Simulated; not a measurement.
```yaml
crystal:
  lattice:
    - [3.09855, -3.09855, 0.00000]
    - [0.00000, 3.09855, -3.09855]
    - [3.34643, 3.34643, 3.34643]
  atoms:
    - { symbol: Ti, position: [0.00000, 0.00000, 0.00000] }
    - { symbol: Ti, position: [0.66667, 0.33333, 0.33333] }
    - { symbol: Ti, position: [0.33333, 0.66667, 0.66667] }
    - { symbol: Al, position: [0.33333, 0.66667, 0.16667] }
    - { symbol: Al, position: [0.00000, 0.00000, 0.50000] }
    - { symbol: Al, position: [0.66667, 0.33333, 0.83333] }
```

Space group R-3m; a cell that goes back to a database of computed crystals (as listed there, or changed since), not necessarily the ambient phase; computed pressure about −5 GPa in this cell; computed without spin polarisation.

The calculation used DFT LDA, scalar-relativistic, plane waves, PAW.

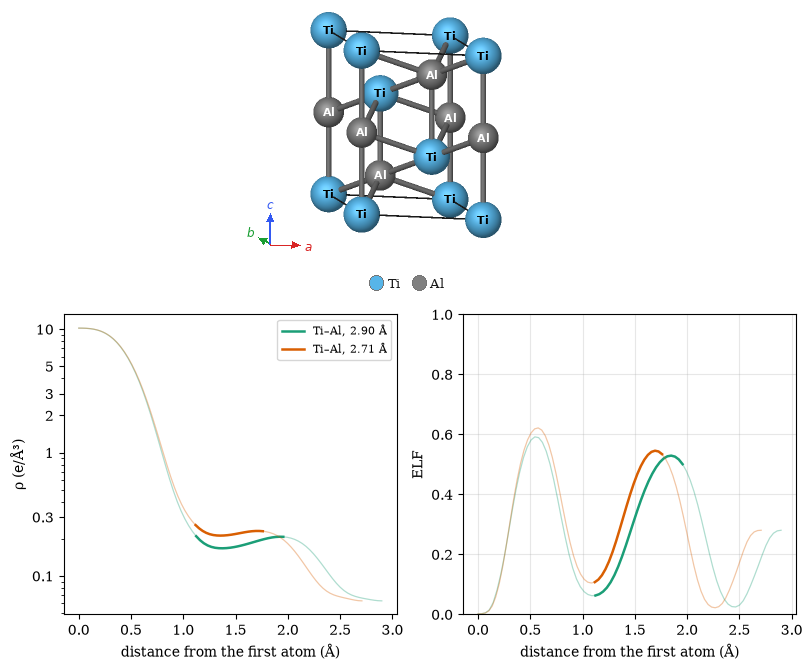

TiAl. Valence pseudo-density and ELF along straight lines between neighbouring atoms. Thin, pale parts lie inside the atomic spheres. The structure is drawn too.

The density is the valence pseudo-density of a PAW calculation; it isn't the true density close to the nuclei.

What can be read from the curves?

Answer. Ti–Al (2.90 Å): ρ is about 0.17 e/Å³ halfway; the ELF is about 0.25 at the midpoint (no localised pair shows between them).
Ti–Al (2.71 Å): ρ is about 0.21 e/Å³ halfway; the ELF is about 0.30 at the midpoint: no localised pair shows between them.

The LDA single point behind this (2 atoms in its input) took 11 s of wall time on one thread of Intel Xeon Platinum 8259CL (Skylake/Cascade Lake), with a peak memory of 0.46 GiB. The command was `dft run input.yaml --threads 1 --pin off --max-ram 2560MiB --backend cpu --events-out ev --progress --plain --runs-dir out`. The host was shared, so the time is rough. The program was a development build.
